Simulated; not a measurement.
System: Ga$_{15}$As$_{7}$P$_{6}$ (cell with a defect).

Input file:

```
crystal:
  lattice:
    - [-3.9763283408, 4.5914684759, 6.4980656033]
    - [-1.9881641704, -5.7393355949, 6.4980656032]
    - [5.9644925112, 1.147867119, 6.4980656032]
  atoms:
    - { symbol: Ga, position: [0.9974648977, 0.9974648977, 0.9974648977] }
    - { symbol: Ga, position: [0.1403220405, 0.5688934691, 0.2831791834] }
    - { symbol: Ga, position: [0.5688934691, 0.2831791834, 0.1403220405] }
    - { symbol: Ga, position: [0.7104512045, 0.8581925469, 0.4281350148] }
    - { symbol: Ga, position: [0.2831791834, 0.1403220405, 0.5688934691] }
    - { symbol: Ga, position: [0.4279535858, 0.6989861603, 0.8610748744] }
    - { symbol: Ga, position: [0.8528825062, 0.4245257655, 0.7117876319] }
    - { symbol: Ga, position: [0.5041956299, 0.4996516774, 0.5051603568] }
    - { symbol: Ga, position: [0.6454923654, 0.074063794, 0.7883495083] }
    - { symbol: Ga, position: [0.074063794, 0.7883495083, 0.6454923654] }
    - { symbol: Ga, position: [0.2169209368, 0.3597780797, 0.9312066511] }
    - { symbol: Ga, position: [0.7883495083, 0.6454923654, 0.074063794] }
    - { symbol: Ga, position: [0.9312066511, 0.2169209368, 0.3597780797] }
    - { symbol: Ga, position: [0.3597780797, 0.9312066511, 0.2169209368] }
    - { symbol: Ga, position: [0.6278390021, 0.6255429286, 0.6125345372] }
    - { symbol: P, position: [0.7679042761, 0.1964757046, 0.9107614189] }
    - { symbol: P, position: [0.1964757046, 0.9107614189, 0.7679042761] }
    - { symbol: P, position: [0.3393328475, 0.4821899903, 0.0536185618] }
    - { symbol: P, position: [0.9107614189, 0.7679042761, 0.1964757046] }
    - { symbol: P, position: [0.0536185618, 0.3393328475, 0.4821899903] }
    - { symbol: P, position: [0.4821899903, 0.0536185618, 0.3393328475] }
    - { symbol: As, position: [0.1248527366, 0.1248527366, 0.1248527366] }
    - { symbol: As, position: [0.2677098794, 0.696281308, 0.4105670223] }
    - { symbol: As, position: [0.696281308, 0.4105670223, 0.2677098794] }
    - { symbol: As, position: [0.8391384509, 0.9819955937, 0.5534241652] }
    - { symbol: As, position: [0.4105670223, 0.2677098794, 0.696281308] }
    - { symbol: As, position: [0.5534241652, 0.8391384509, 0.9819955937] }
    - { symbol: As, position: [0.9819955937, 0.5534241652, 0.8391384509] }
  host:
    lattice:
      - [1.9881641704, 1.147867119, 6.4980656032]
      - [-1.9881641704, 1.147867119, 6.4980656032]
      - [0.0, -2.295734238, 6.4980656032]
    atoms:
      - { symbol: Ga, position: [0.9974648977, 0.9974648977, 0.9974648977] }
      - { symbol: Ga, position: [0.5026352225, 0.5026352225, 0.5026352225] }
      - { symbol: P, position: [0.6250471332, 0.6250471332, 0.6250471332] }
      - { symbol: As, position: [0.1248527366, 0.1248527366, 0.1248527366] }
basis:
  ecutwfc: 420
  xc_grid: 2
kpoints:
  mp_grid: { grid: [2, 2, 2], shift: [0.5, 0.5, 0.5] }
hamiltonian:
  xc: pbe
scf:
  occupations: { method: gaussian, width: 0.01 }
output:
  forces: true
  stress: false
  eigenvalues: true
  charged_corrections: { defect_position: [0.62504713, 0.62504713, 0.62504713] }
  write_density: true
  write_potential: true
  elf: true
  volumetric_format: npy
relax:
  adjacent_minimum: "off"
  f_tol: 0.025
  max_steps: 45
```

Run with:

```sh
dft run input.yaml --threads 4 --pin off --max-ram 10240MiB --backend cpu --events-out ev --progress --plain --runs-dir out
```

The fields are those of the run's last geometry, not of the input's.

Method: DFT PBE, scalar-relativistic, plane waves, PAW.

> What will maps of the valence pseudo-density and electron localisation function show?

Ga–P (2.39 Å): ρ is about 0.52 e/Å³ halfway; the ELF peaks at about 0.90 in the valence shell of P, 0.9 Å from its nucleus, and is about 0.75 at the midpoint.

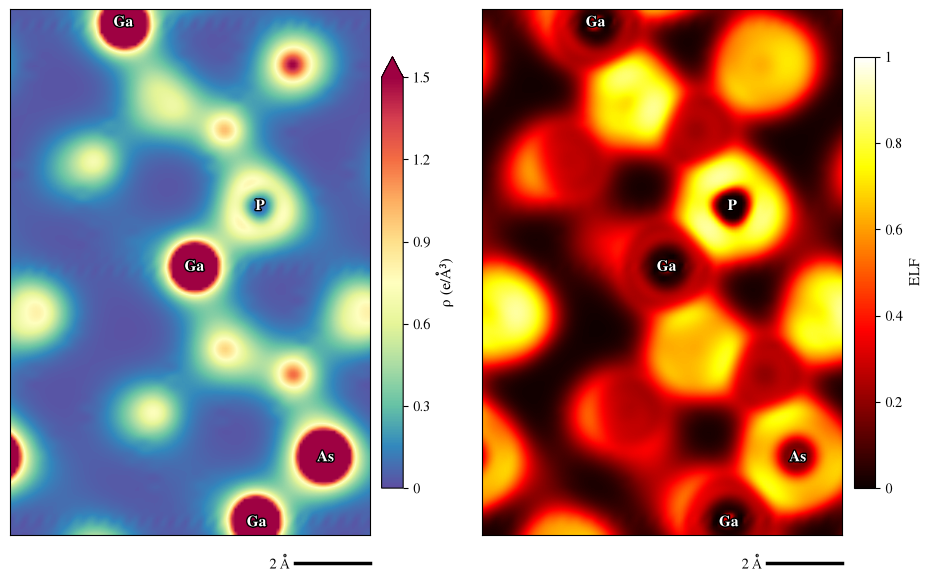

Computed valence pseudo-density and electron localisation function on the (011̄) plane of the calculation cell, in this order. Atoms just off the plane (Ga, 0.7 Å away, P, 0.7 Å away and As, 0.7 Å away) can leave unmarked features too.

The density is the valence pseudo-density of a PAW calculation; it isn't the true density close to the nuclei.

Time and hardware: the PBE relaxation behind this (28 atoms in its input) took 2.9 min on 4 threads of Arm Neoverse V2, with a peak memory of 2.1 GiB. The machine was shared with other jobs. The program was a development build.
